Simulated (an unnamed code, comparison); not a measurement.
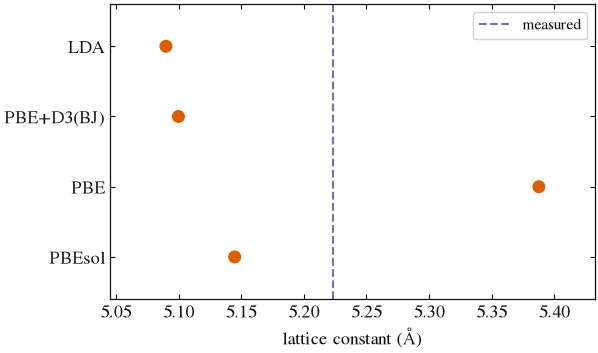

Figure. Lattice constant c (P-3m1, standard setting, hexagonal axes) by several levels of theory beside the measured value for PtTe₂ (trigonal 1T), space group P-3m1 (No. 164).

The measurement: single-crystal X-ray diffraction; small single crystal.

Settings: LDA: 420 eV, k mesh 12×12×8, own relaxed cell; PBE+D3(BJ): 420 eV, k mesh 12×12×8, own relaxed cell; PBE: 420 eV, k mesh 12×12×8, own relaxed cell; PBEsol: 420 eV, k mesh 12×12×8, own relaxed cell.

The measured value is 5.2235 Å. Nearest: PBEsol. From nearest to farthest: PBEsol 5.145 (−1.5 %); PBE+D3(BJ) 5.100 (−2.4 %); LDA 5.090 (−2.6 %); PBE 5.388 (+3.1 %) (values in Å). The measurement lies within the span of the levels: LDA falls short and PBE overshoots, the usual pattern of over- and underbinding.

Computed with the unnamed code: density functional and related methods for the ideal system with static nuclei, beside a published experiment.

Note: about the measurement: measurement temperature not stated; about the measurement and the calculation: same quantity of the same phase and setting; measured at unstated temperature, computed for static nuclei; runs made as convergence tests (coarser mesh, lower cutoff, thinner slab) are left out here.

Notes kept with the whole set of runs made for this paper; some concern runs or levels that aren't shown here:
- The PBE+D3(BJ) cell is sensitive to the k mesh: c moves from 5.133 to 5.100 Å between the 6×6×4 mesh of the earlier, looser relaxation and the final 12×12×8 mesh; a still denser mesh was not tried.
- The PBEsol cell is sensitive to the k mesh: c moves from 5.177 to 5.145 Å between the 6×6×4 mesh of the earlier, looser relaxation and the final 12×12×8 mesh; a still denser mesh was not tried.
- Warning in the output of PBE+D3(BJ), cutoff lowered to 240 eV probe on 6×6×4, PBE+D3(BJ), cutoff lowered to 240 eV prerelax on 6×6×4, PBE+D3(BJ), cutoff lowered to 240 eV relax on 12×12×8, PBE+D3(BJ), cutoff lowered to 240 eV tightm on 12×12×8: Warning: basis.ecutwfc = 240 eV is below the records' recommended 420 eV, and the density's cutoff is lower with it unless basis.ecutrho_ratio is high enough to keep the records' density cutoff: compare with a run at a higher cutoff
- Cells, moduli and phonons were computed without spin-orbit coupling.
- The levels marked 'coarse k mesh' or 'cutoff lowered' are unconverged on purpose, to show what the saving costs.
- The runs used are flagged as follows: the cutoff lies below the one recommended for the datasets (PBE+D3(BJ), cutoff lowered to 240 eV probe on 6×6×4, PBE+D3(BJ), cutoff lowered to 240 eV prerelax on 6×6×4, PBE+D3(BJ), cutoff lowered to 240 eV relax on 12×12×8, PBE+D3(BJ), cutoff lowered to 240 eV tightm on 12×12×8).
- The levels differ in their occupations: smearing of 0.15 eV for PBE+D3(BJ), coarse k mesh, PBE+D3(BJ), cutoff lowered to 240 eV, PBE+D3(BJ), PBEsol; smearing of 0.1 eV for LDA, PBE.
- A check of the database entry that serves as start cell says: about 0.4 % short, ideal inner coordinate. It is no reference to that extent; relaxed levels don't depend on it.

Wall time of the runs with 3 atoms in the input, where recorded: PBEsol single point, 1.4 s; PBE+D3(BJ) single point (2 runs), 1.4 to 2.2 s each; PBE+D3(BJ) cell relaxation (7 runs), 13 s to 4.9 min each; PBEsol cell relaxation (3 runs), 8.2 to 36 s each; PBE cell relaxation, 83 s; LDA cell relaxation, 1.7 min. They ran on one thread of various Arm Neoverse and Intel Xeon processors. Launch command of the longest: `dft run input.yaml --threads 1 --pin off --max-ram 2560MiB --backend cpu --events-out ev --progress --plain --runs-dir out`. Each time covers all that its run computed. The hosts were shared, so the times are rough. The unnamed code was a development build.
